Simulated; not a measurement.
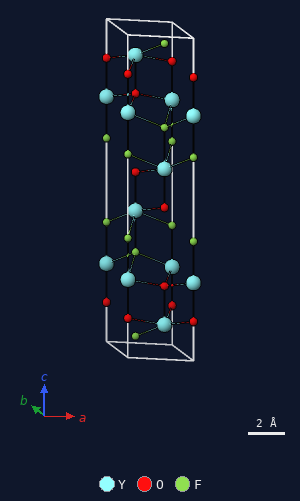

Normal modes of a crystal of YOF, at the zone centre. Style: ball-and-stick. Shown: the conventional cell (3 times the calculation's cell), slightly off an axis. Lengths and directions refer to the drawn axes.

Computed with DFT PBEsol, scalar-relativistic, plane waves, PAW.

The input:
```yaml
crystal:
  lattice:
    - [1.8870190767, 1.0894709719, 6.2733191367]
    - [-1.8870190767, 1.0894709719, 6.2733191367]
    - [0.0, -2.1789419438, 6.2733191367]
  atoms:
    - { symbol: "Y", position: [0.2412645586, 0.2412645586, 0.2412645586] }
    - { symbol: "Y", position: [0.7587354414, 0.7587354414, 0.7587354414] }
    - { symbol: O, position: [0.1215333186, 0.1215333186, 0.1215333186] }
    - { symbol: O, position: [0.8784666814, 0.8784666814, 0.8784666814] }
    - { symbol: F, position: [0.3698547286, 0.3698547286, 0.3698547286] }
    - { symbol: F, position: [0.6301452714, 0.6301452714, 0.6301452714] }
basis:
  ecutwfc: 420
kpoints:
  mp_grid: { grid: [6, 6, 6] }
hamiltonian:
  xc: pbesol
scf:
  occupations: { method: fixed }
output:
  eigenvalues: true
phonons:
  method: dfpt
  dielectric: true
  rigid_motions: translations
  raman: true
  eigenvectors: true
```

Run as
```bash
dft run input.yaml --threads 2 --pin off --max-ram 7168MiB --backend cpu --events-out ev --progress --plain --runs-dir out
```

Frequencies are those without the non-analytic (LO–TO) term.

Give the spectrum at this point.

Answer. The calculation's cell holds 6 atoms, so there are 15 optical modes, in 10 levels. The optical modes span 3E_g + 2E_u + 3A₁g + 2A₂u. No level is unstable.

```json
{"level": "1", "symmetry": "E_g", "frequency (cm⁻¹)": "135", "activity": "Raman-active"}
{"level": "2", "symmetry": "E_u", "frequency (cm⁻¹)": "227", "activity": "infrared-active"}
{"level": "3", "symmetry": "A₁g", "frequency (cm⁻¹)": "233", "activity": "Raman-active"}
{"level": "4", "symmetry": "A₂u", "frequency (cm⁻¹)": "239", "activity": "infrared-active"}
{"level": "5", "symmetry": "E_g", "frequency (cm⁻¹)": "301", "activity": "Raman-active"}
{"level": "6", "symmetry": "A₁g", "frequency (cm⁻¹)": "353", "activity": "Raman-active"}
{"level": "7", "symmetry": "E_u", "frequency (cm⁻¹)": "412", "activity": "infrared-active"}
{"level": "8", "symmetry": "E_g", "frequency (cm⁻¹)": "460", "activity": "Raman-active"}
{"level": "9", "symmetry": "A₁g", "frequency (cm⁻¹)": "470", "activity": "Raman-active"}
{"level": "10", "symmetry": "A₂u", "frequency (cm⁻¹)": "482", "activity": "infrared-active"}
```

The modes drawn as arrows (one member of each degenerate set), 6 of the levels:

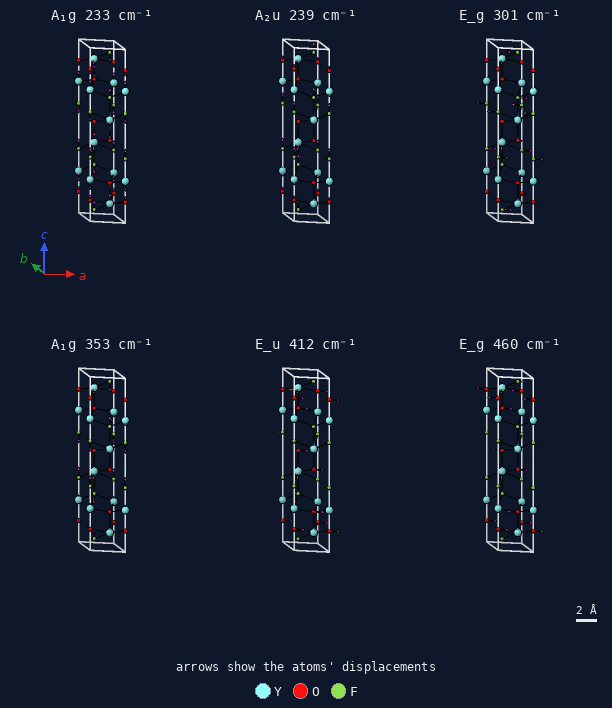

Time and hardware: a run of the PBEsol phonon calculation behind this took 8.9 min (wall time) on 2 threads of Arm Neoverse V1, with a peak memory of 1.3 GiB. The host was shared, so the time is rough. The program was a development build.
